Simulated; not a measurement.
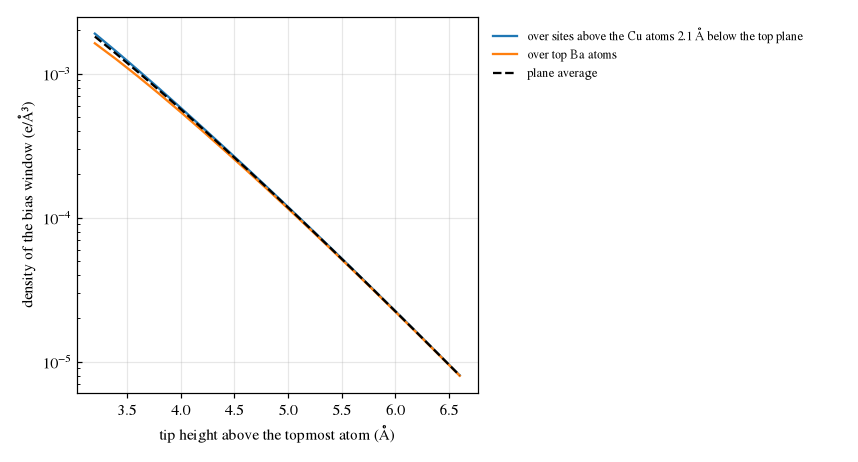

Approach curves over monolayer BaCu at a sample bias of −0.70 V.

The STM signal is simulated in the Tersoff–Hamann approximation. Bias windows are sharp sums over the levels of the k mesh.

Method: DFT PBE+D3(BJ), scalar-relativistic, plane waves, PAW. Cutoff 420 eV, 24 × 24 k-points, Gaussian smearing 0.05 eV, dipole correction. No spin polarisation. The run warns that the functional's potential is rough in the thin density of the vacuum, where the tip is; weak contrasts and barriers may feel it.

How fast does the current decay, and what apparent barrier height does that imply?

Near 4 Å the plane average falls as exp(−1.52 z/Å), a factor of 4.6 per ångström, which gives an apparent barrier of 2.2 eV (0.952 eV Å² times the slope squared). The vacuum level lies 2.67 eV above zero bias. The curve is still bending at 4 Å, since the potential hasn't yet risen to the vacuum level: further out the slope reaches 1.71 per Å, an apparent barrier of 2.8 eV. That far value is close to 2.67 eV. At 4 Å the 0.35 eV of states nearest the highest filled state carry 91 % of the density.

Time and hardware: 3 timed runs behind this (inputs of 4 atoms) needed 37 s to 3.8 min of wall time each, on one thread of Arm Neoverse V1. Of these: PBE+D3(BJ) relaxation, 37 s. The hosts were shared, so the times are rough. The program was a development build.
